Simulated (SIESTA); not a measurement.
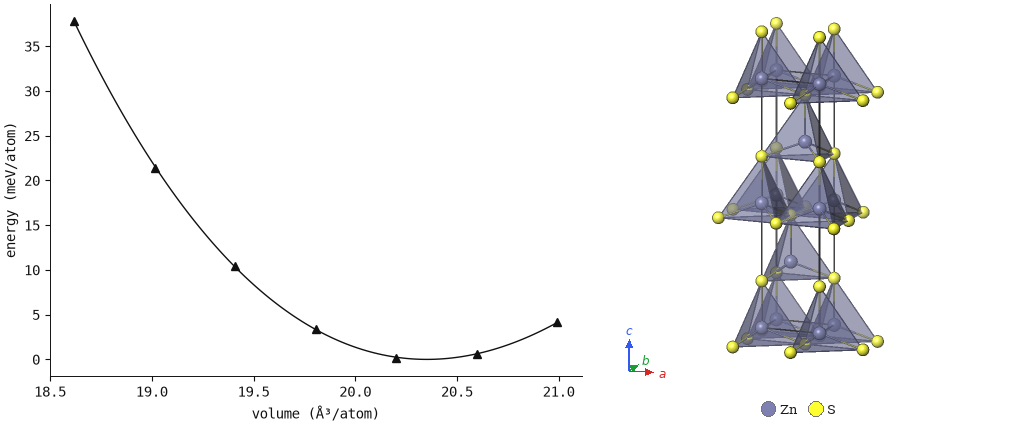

Figure. Energy against volume for ZnS, space group P6_3mc (No. 186). The conventional cell is drawn beside the plot.

A third-order Birch–Murnaghan fit gives V0 = 20.35 Å³/atom, B0 = 69.4 GPa and B′ = 4.6. The energy is 37.86 meV/atom at volume 18.62 Å³/atom and 4.18 meV/atom at 20.99 Å³/atom; the lowest computed point is at volume 20.20 Å³/atom (0.19 meV/atom).

How it was computed, with SIESTA 5.4.2: DFT in numerical atomic orbitals with pseudopotentials, no spin polarisation; energies at scaled volumes of the given cell, shape and fractions fixed, counted from the fit's minimum, third-order Birch-Murnaghan fit. Level: PBE.

| setting | value |
| --- | --- |
| k mesh | 8×8×3 |
| occupations | Fermi–Dirac |
| smearing width | 0.05 eV |
| potentials | PseudoDojo 0.4 standard, converted to PSML, two zetas on semicore shells |
| program settings | basis DZP, mesh cutoff 800 Ry |

Cell as given: a = 3.823 Å, b = 3.823 Å, c = 12.520 Å, α = 90.00°, β = 90.00°, γ = 120.00°; 8 atoms.

Limits of the calculation: mulliken charges mean little with such far-reaching orbitals; short basis over semicore shells; valence orbitals made in semicore potential; the atomic fractions, and in a volume scan the shape, are frozen while scaling, which makes layered, chain and framework solids too stiff.

The PBE equation of state behind this (8 atoms in its input) took 9.2 min of wall time on one thread of AMD EPYC 7R43 (Zen 3). The host was shared, so the time is rough.
